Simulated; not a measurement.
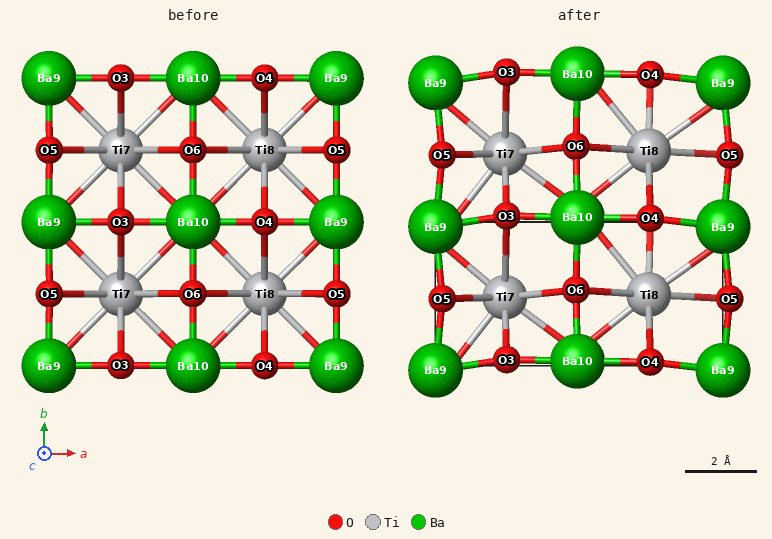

The structure of solid BaTiO3 (set up in Pm-3m) before (left) and after (right) a relaxation, at one scale.

Style: ball-and-stick. Shown: the cell of the calculation, repeated 1 × 2 × 1 with one cell outlined, along the c axis.

The start goes back to a measured structure.

Method: DFT, PAW plane waves, r2SCAN+U.

The input:
```yaml
crystal:
  lattice:
    - [8.17159324, 0.0, 0.0]
    - [0.0, 4.08579662, 0.0]
    - [0.0, 0.0, 4.08579662]
  atoms:
    - { symbol: O, position: [0.0, 0.0, 0.5] }
    - { symbol: O, position: [0.5, 0.0, 0.5] }
    - { symbol: O, position: [0.25, 0.0, 0.0] }
    - { symbol: O, position: [0.75, 0.0, 0.0] }
    - { symbol: O, position: [0.0, 0.5, 0.0] }
    - { symbol: O, position: [0.5, 0.5, 0.0] }
    - { symbol: Ti, position: [0.25, 0.5, 0.5], spin: 1.0 }
    - { symbol: Ti, position: [0.75, 0.5, 0.5], spin: 1.0 }
    - { symbol: Ba, position: [0.0, 0.0, 0.0] }
    - { symbol: Ba, position: [0.5, 0.0, 0.0] }
  symmetry: { detect: false, time_reversal: true }
kpoints:
  mp_grid: { grid: [3, 6, 6], shift: [0, 0, 0] }
magnetization:
  spin_polarized: true
scf:
  occupations: { method: fermi_dirac }
  lower_state_search: "off"
hamiltonian:
  pseudopotentials: { kind: paw }
  xc: r2scan
  hubbard:
    projectors: atomic
    sites: [{ species: Ti, l: d, u: 7.09, j: 0.44 }]
basis:
  ecutwfc: 500
  fft_grid_basis: typed
relax:
  max_steps: 80
  f_tol: 0.03
output:
  forces: true
  stress: true
  eigenvalues: true
  bader: true
  populations: true
  elf: true
  write_potential: true
  volumetric_format: npy
  dos:
    e_range: [-12, 8]
    de: 0.05
    projected: { site_lists: { Ba: [Ba], O: [O], Ti: [Ti] } }
checkpoint:
  read: saved_state
```

Command:
```bash
dft run input.yaml --threads 2 --pin off --max-ram 4096MiB --backend cpu --events-out ev --progress --plain --runs-dir out
```

### What changed between the two?

The run was cut off at its time limit before the relaxation converged, so the last structure is only a point on the way. After 5 geometry steps the energy has fallen by 112 meV per atom. Largest force component: 0.51 eV/Å at the start, 1.6 eV/Å at the end. The largest move is that of O1, 0.51 Å roughly along −b. Largest moves by element: O 0.51 Å, Ba 0.16 Å, Ti 0.13 Å. The cell doesn't change. Some distances before and after: O1–Ti8 2.907 → 3.343 Å, O2–Ti7 2.902 → 3.291 Å, O1–Ti7 2.875 → 2.510 Å, O5–Ti8 2.903 → 3.244 Å. Among the angles between lasting bonds that change: Ba9–O1–Ba9 179.4° → 158.5°, O1–Ba9–O1 179.4° → 158.5°, Ba9–O4–Ba10 179.7° → 164.0°. The space group stays P1 (No. 1). The program noted that the start was displaced slightly to test its symmetry.

Ba sits on the octahedral site here and Ti on the 12-fold one, the reverse of the real perovskite.

Cost: the run behind this (10 atoms in its input) was stopped at its time limit after 1.8 h of wall time on 2 threads of Arm Neoverse N1, with a peak memory of 1.5 GiB. The host was shared, and the program was a development build.
